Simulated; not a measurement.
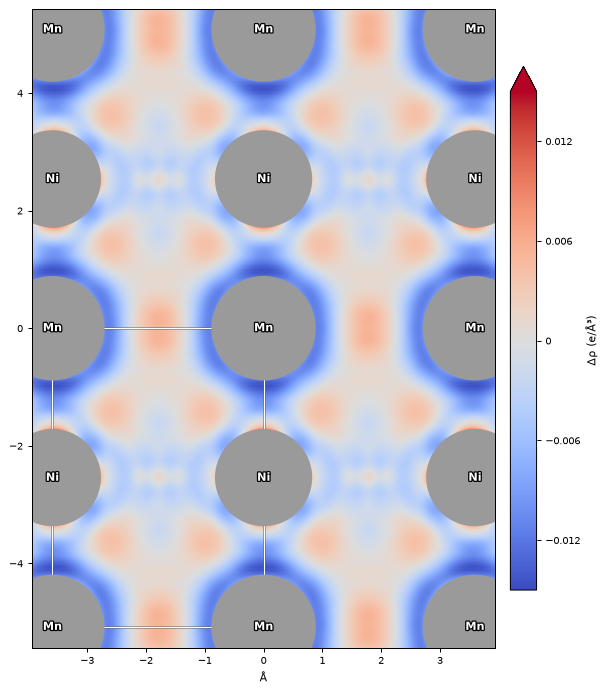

MnNi3: difference of two self-consistent densities at the same geometry, ρ(r2SCAN) − ρ(PBEsol), on the (101) plane of the conventional cell. Grey discs cover the cores, where the PAW densities can't be compared. Cores are masked to 0.9 Å (Mn) and 0.8 Å (Ni).

Space group Pm-3m; spin-polarised. r2SCAN tends to overestimate the moments of metals.

Both runs: unnamed code, scalar-relativistic, plane waves and PAW, same cutoff, k-points and PAW files (made with PBE).

What differs between the two levels of theory?

Answer. Against PBEsol, and outside the masked cores, the largest gain, 0.005 e/Å³, lies 1.8 Å from a manganese nucleus and 1.8 Å from a nickel one, and the largest loss, 0.014 e/Å³, lies 1.0 Å from a manganese nucleus and 1.5 Å from a nickel one.
- Bader charges are Mn +0.56 and Ni −0.19 e with PBEsol and Mn +0.68 and Ni −0.23 e with r2SCAN. Among metals such charges hang on how the charge between the atoms is shared out.
- At this volume the pressure is −13 GPa with PBEsol and −7 GPa with r2SCAN.
- The integrated |spin density| goes from 5.3 to 6.5 μB in the cell of the calculation, and part of the map comes from this change.

Run times: 110 s (r2SCAN) and 53 s (base cell), on 2 threads of Intel(R) Xeon(R) Processor @ 2.50GHz (Skylake/Cascade Lake), on a shared host.
